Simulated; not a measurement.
## Run report: NbRu, geometry relaxation (part 1 of 2)

NbRu (Pm-3m, 2 atoms in the cell), computed with DFT r2SCAN, scalar-relativistic, plane waves, PAW, no spin polarisation.

The structure derives from an entry of the Crystallography Open Database. Figures and captions count atoms from 1; the log counts them from 0 in places.

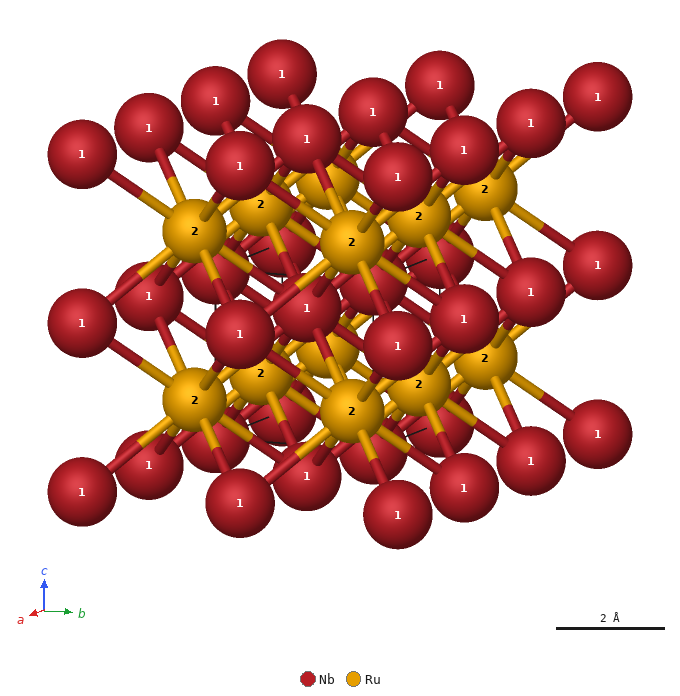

*The starting structure (ball-and-stick view of the cell of the calculation, repeated 3 × 2 × 2, seen slightly off an axis; atoms are numbered from 1 in the order of the input).*

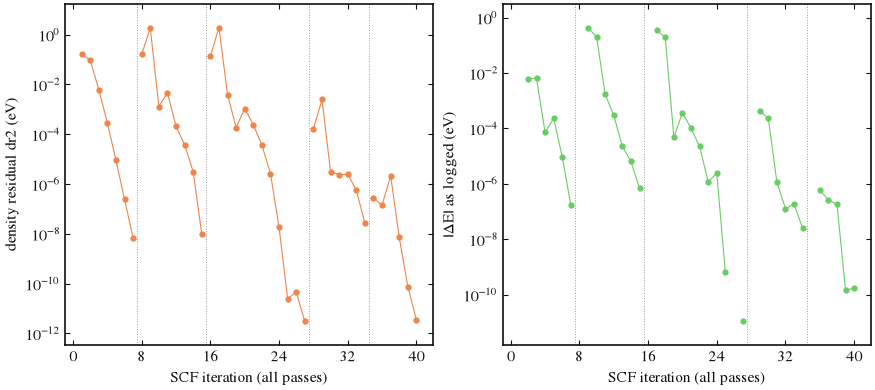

*Convergence of the self-consistent field: density residual dr2 and size of the energy change against the SCF iteration. The dotted lines part the SCF passes of the relaxation: geometry steps, rejected trials and re-solves on a re-selected basis.*

The 5 passes take 6 to 12 iterations each, 40 in all.

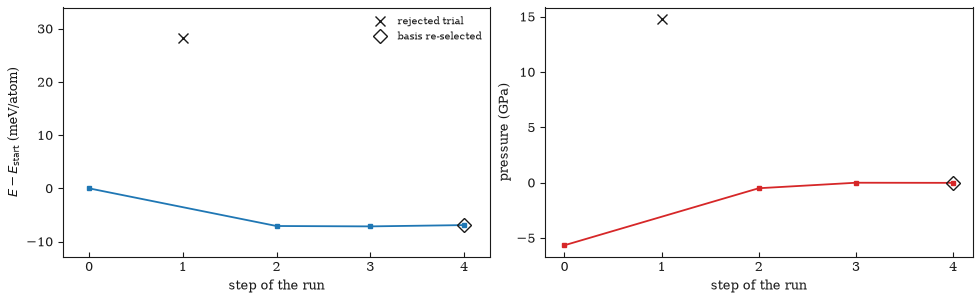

*Progress of the relaxation, step by step (the first geometry is step 0 here and step 1 in the log).*

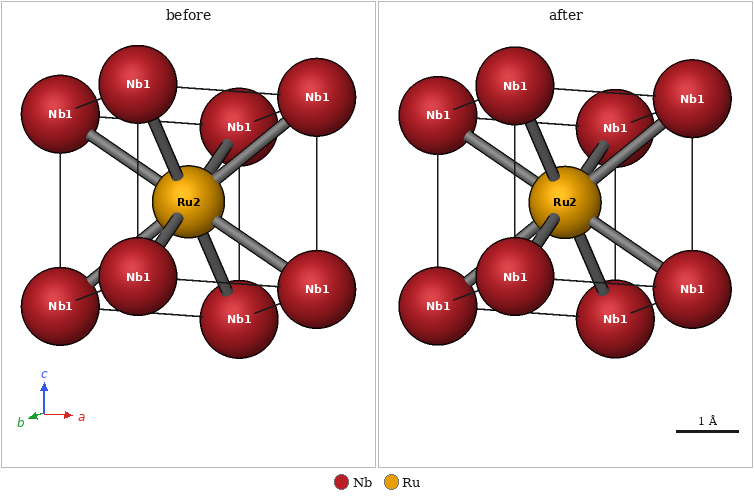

*Before (left) and after (right) the relaxation, at one scale (ball-and-stick view of the cell of the calculation, seen at an oblique angle).*

The atoms keep their places relative to the cell (all moves are under 0.005 Å). Cell: a = b = c 3.184 → 3.159 Å (−0.8 %). Volume −2.4 %. Among the contacts that change: Nb1–Ru2 2.757 → 2.735 Å. The space group stays Pm-3m (No. 221). The energy falls by 7.1 meV per atom in 3 geometry steps. All forces vanish by symmetry, so only the cell relaxes. Pressure: −5.66 GPa at the start and −0.02 GPa at the end. The line search rejected the trial step at point 1 (counted from 0) and went back. A last SCF at the same geometry on a re-selected plane-wave basis shifts the energy by +0.2 meV per atom. (Atoms are counted from 1 in the order of the input.)

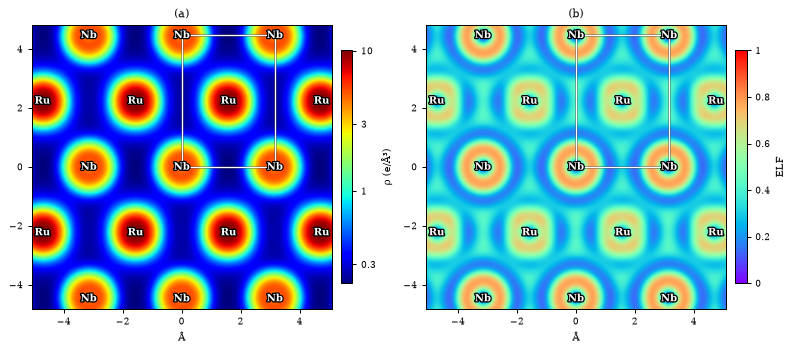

*(a) valence charge density (pseudo); (b) ELF on the (101̄) plane of the conventional cell.*

Atoms in the plane: Nb and Ru. Nb–Ru (2.74 Å): ρ at the midpoint is about 0.35 e/Å³; the ELF is about 0.25 at the midpoint (no localised pair between them). Away from the nuclei the density in this plane falls to 0.22 e/Å³ at its lowest. The strong features right at Nb and Ru lie inside the PAW spheres (semicore, d or f shells) and say nothing about bonding. In a PAW calculation such maps are meaningful between the atoms, not at the nuclei.

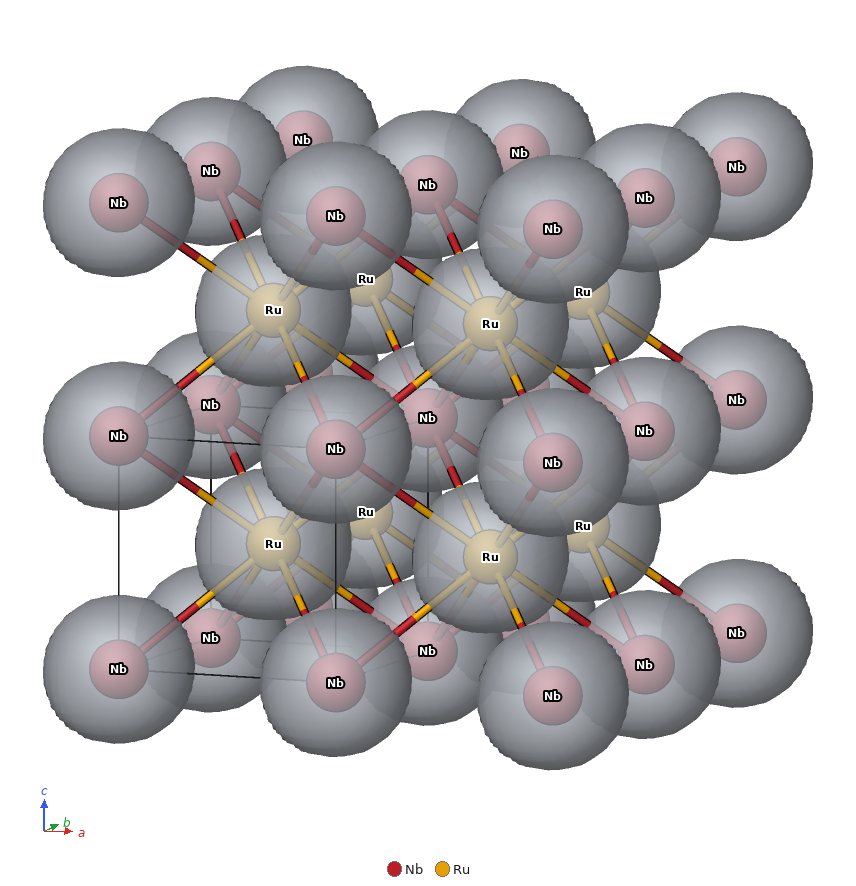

*Isosurface of the valence electron density at 0.6 e/Å³ (grey), seen slightly off an axis. Sticks mark near contacts. The outline is the cell set on symmetry axes.*

At this value the density breaks into separate islands; it holds about 75 % of the electrons treated as valence (semicore included). It is pinched off along the Nb–Ru (2.74 Å) contacts. On the grid the lowest density along these lines, outside the cores, is 0.34 e/Å³ (Nb–Ru, 2.74 Å).

The input that produced these results follows, with the program's output.

## The input
```yaml
crystal:
  lattice:
    - [3.184, 0.0, 0.0]
    - [0.0, 3.184, 0.0]
    - [0.0, 0.0, 3.184]
  atoms:
    - { symbol: Nb, position: [0.0, 0.0, 0.0] }
    - { symbol: Ru, position: [0.5, 0.5, 0.5] }
basis:
  ecutwfc: 500
kpoints:
  mp_grid: { grid: [14, 14, 14] }
hamiltonian:
  xc: r2scan
scf:
  occupations: { method: gaussian, width: 0.1 }
output:
  forces: true
  stress: true
  eigenvalues: true
  write_density: true
  write_potential: true
  elf: true
  volumetric_format: npy
relax:
  adjacent_minimum: "off"
  f_tol: 0.005
  max_steps: 80
  cell: { stress_tol: 0.05 }
```

Launch command:
```bash
dft run input.yaml --threads 1 --pin off --max-ram 2560MiB --backend cpu --events-out ev --progress --plain --runs-dir out
```

## Output
```
Engine: dft, x86_64-unknown-linux-gnu
Pseudopotentials: kind: paw
Pseudopotential: Nb, paw, valence charge 13, recommended cutoff 500 eV (meta_gga), Nb.paw
Pseudopotential: Ru, paw, valence charge 16, recommended cutoff 500 eV (meta_gga), Ru.paw
Functional definition: r2SCAN
  parameter k0 = 0.174
  parameter k1 = 0.065
  parameter a1 = 4.9479
  exchange = r2scan_x(k0 = k0, k1 = k1, a1 = a1)
  correlation = r2scan_c
Crystal: 2 atoms, lattice volume = 32.279 Å³
Basis set: ecut = 500 eV, 799 PW (Γ), exchange–correlation on 96×96×96 points (64 copies of the dense FFT grid, shifted against one another)
Bands: 19, of which v1, the nominal top of the filled ones, is band 15 counted from 1 (14 counted from 0)
Symmetry: 48 space group operations
Space group: Pm-3m (ITA 221), of the structure as read, at distance tolerance 3.2e-5 Å
k-points: 120 of 2744
Non-local potential: Nb, projectors of the file, l = 0: 3, l = 1: 2, l = 2: 2, l = 3: 1
Non-local potential: Ru, projectors of the file, l = 0: 3, l = 1: 2, l = 2: 2, l = 3: 1
PAW form: soft (Blöchl's): semilocal exchange-correlation on the pseudo side does not see the compensation charge
PAW frozen core: Nb, regenerated for the run's functional (the file was generated under x = pbe(κ = 0.804, μ = 0.2195149727645171), c = pbe(β = 0.06672455060314922))
PAW frozen core: Ru, regenerated for the run's functional (the file was generated under x = pbe(κ = 0.804, μ = 0.2195149727645171), c = pbe(β = 0.06672455060314922))
PAW one-centre angular grid: Nb, 590 points (default); XC on 160 Gauss nodes
PAW one-centre angular grid: Ru, 590 points (default); XC on 160 Gauss nodes
Initial density: superposition of atomic densities (neutral atoms: chi_scale 0, normalization atom), corrected by the library's trained network
Initial wavefunctions: pseudopotential atomic-orbital guess
Functional: x = r2scan, c = r2scan; τ floored in thin density (d = 2e-4 eV/Å³)
SCF iter   1: F=—  HF=-10454.746588 eV  |F-HF|=—  |Δ(HF+E_count)|=         —  Δρ=1.67e-2  dr2=1.63e-1  dr2_τ=2.91e-2  ethr=1.77e-3  ⟨swp⟩=4.8  Hψ=9589  notcnv=0
preconditioner: auto → none  [metal: Δε(μ)=0.007 eV  Ē_g=5.283 eV  σ=0.100 eV  W_gap=0.04  n_scr=6 (ndim 8)  ℏωp=23.6 eV  f_vac=0.000  D(μ)=3.52/eV (n_scr^D=56)  sad-step TF]
SCF iter   2: F=—  HF=-10454.740455 eV  |F-HF|=—  |Δ(HF+E_count)|=   6.13e-3  Δρ=1.60e-2  dr2=9.65e-2  dr2_τ=2.32e-2  ethr=5.62e-4  ⟨swp⟩=2.0  Hψ=3578  notcnv=0  defer=19
SCF iter   3: F=—  HF=-10454.733894 eV  |F-HF|=—  |Δ(HF+E_count)|=   6.56e-3  Δρ=4.87e-3  dr2=6.24e-3  dr2_τ=5.78e-4  ethr=3.33e-4  ⟨swp⟩=2.0  Hψ=2700  notcnv=0  defer=19
SCF iter   4: F=—  HF=-10454.733966 eV  |F-HF|=—  |Δ(HF+E_count)|=   7.20e-5  Δρ=1.98e-3  dr2=2.89e-4  dr2_τ=4.52e-5  ethr=2.15e-5  ⟨swp⟩=1.5  Hψ=2518  notcnv=0  defer=19
SCF iter   5: F=—  HF=-10454.734204 eV  |F-HF|=—  |Δ(HF+E_count)|=   2.37e-4  Δρ=3.32e-4  dr2=9.08e-6  dr2_τ=1.19e-6  ethr=9.95e-7  ⟨swp⟩=2.9  Hψ=4102  notcnv=0  defer=19
SCF iter   6: F=—  HF=-10454.734213 eV  |F-HF|=—  |Δ(HF+E_count)|=   9.31e-6  Δρ=4.28e-5  dr2=2.44e-7  dr2_τ=6.98e-8  ethr=3.13e-8  ⟨swp⟩=2.5  Hψ=4011  notcnv=0  defer=19
SCF iter   7: F=-10454.734213 eV  HF=-10454.734213 eV  |F-HF|=6.44e-10  |Δ(HF+E_count)|=   1.69e-7  Δρ=6.49e-6  dr2=6.96e-9  dr2_τ=5.03e-10  ethr=3.45e-10  ⟨swp⟩=9.0  Hψ=14631  notcnv=0
SCF 1 converged in 7 iterations: F = -10454.734213 eV  dr2 = 6.96e-9
  greatest PAW one-centre occupation: 1.000 electrons in one spin orbital (limit 2), on the Nb atom at site 0 (counted from 0), in its partial waves of l = 0
relax step   1: F+E_penalty+E_count = -10454.73421329 eV  Δ(F+E_penalty+E_count) = +0.000e0 eV  max|allowed force component| = 2.636e-29 eV/Å  Δτ_max = 0.0000 Å  P = -5.655 GPa  Ω = 32.279 Å³  (7 SCF iters, dr2 threshold 1.00e-7 eV, accepted)
Crystal: 2 atoms, lattice volume = 29.881 Å³
Basis set: ecut = 500 eV, 751 PW (Γ), exchange–correlation on 96×96×96 points (64 copies of the dense FFT grid, shifted against one another)
Initial density: handed on by an earlier stage of this run
Initial wavefunctions: those handed on with the density
iter 1 solved again at ethr=5.60e-4 eV; its pass at ethr=3.10e-3 eV (dr2=1.62e-1 eV) is discarded
SCF iter   1: F=—  HF=-10454.437280 eV  |F-HF|=—  |Δ(HF+E_count)|=         —  Δρ=1.76e-2  dr2=1.62e-1  dr2_τ=2.20e-1  ethr=5.60e-4  ⟨swp⟩=1.0  Hψ=12449  notcnv=0
preconditioner: auto → none  [metal: Δε(μ)=0.006 eV  Ē_g=5.695 eV  σ=0.100 eV  W_gap=0.04  n_scr=6 (ndim 8)  ℏωp=24.5 eV  f_vac=0.000  D(μ)=2.57/eV (n_scr^D=26)]
SCF iter   2: F=—  HF=-10454.876032 eV  |F-HF|=—  |Δ(HF+E_count)|=   4.39e-1  Δρ=6.00e-2  dr2=1.89e0  dr2_τ=1.54e-1  ethr=5.60e-4  ⟨swp⟩=2.3  Hψ=4494  notcnv=0  defer=1  recentre
SCF iter   3: F=—  HF=-10454.676129 eV  |F-HF|=—  |Δ(HF+E_count)|=   2.00e-1  Δρ=3.02e-3  dr2=1.29e-3  dr2_τ=2.23e-4  ethr=5.60e-4  ⟨swp⟩=2.2  Hψ=4445  notcnv=0  defer=21
SCF iter   4: F=—  HF=-10454.677861 eV  |F-HF|=—  |Δ(HF+E_count)|=   1.73e-3  Δρ=2.97e-3  dr2=4.71e-3  dr2_τ=3.78e-4  ethr=4.46e-6  ⟨swp⟩=2.0  Hψ=4037  notcnv=0  defer=21
SCF iter   5: F=—  HF=-10454.677562 eV  |F-HF|=—  |Δ(HF+E_count)|=   2.98e-4  Δρ=7.32e-4  dr2=2.10e-4  dr2_τ=1.51e-5  ethr=4.46e-6  ⟨swp⟩=2.1  Hψ=2731  notcnv=0  defer=21
SCF iter   6: F=—  HF=-10454.677585 eV  |F-HF|=—  |Δ(HF+E_count)|=   2.26e-5  Δρ=3.07e-4  dr2=3.79e-5  dr2_τ=3.06e-6  ethr=7.23e-7  ⟨swp⟩=1.0  Hψ=2256  notcnv=0  defer=21
SCF iter   7: F=—  HF=-10454.677591 eV  |F-HF|=—  |Δ(HF+E_count)|=   6.46e-6  Δρ=1.06e-4  dr2=3.13e-6  dr2_τ=2.53e-7  ethr=1.31e-7  ⟨swp⟩=1.0  Hψ=2256  notcnv=0  defer=21
SCF iter   8: F=-10454.677592 eV  HF=-10454.677592 eV  |F-HF|=4.92e-9  |Δ(HF+E_count)|=   6.89e-7  Δρ=9.87e-6  dr2=9.78e-9  dr2_τ=1.21e-9  ethr=6.90e-10  ⟨swp⟩=7.5  Hψ=14753  notcnv=0
SCF 2 converged in 8 iterations: F = -10454.677592 eV  dr2 = 9.78e-9
relax step   2: F+E_penalty+E_count = -10454.67759211 eV  Δ(F+E_penalty+E_count) = +5.662e-2 eV  max|allowed force component| = 1.183e-29 eV/Å  Δτ_max = 0.0000 Å  P = +14.805 GPa  Ω = 29.881 Å³  energy of the carried Pulay correction = +1.660e-3 eV  (8 SCF iters, dr2 threshold 2.00e-7 eV, rejected (line search))
Crystal: 2 atoms, lattice volume = 31.578 Å³
iter 1 solved again at ethr=4.71e-4 eV; its pass at ethr=3.10e-3 eV (dr2=1.37e-1 eV) is discarded
```

Timing: a run of the r2SCAN cell relaxation behind this (2 atoms in its input) took 50 s (wall time) on one thread of Arm Neoverse V1. The host was shared, and the program was a development build.
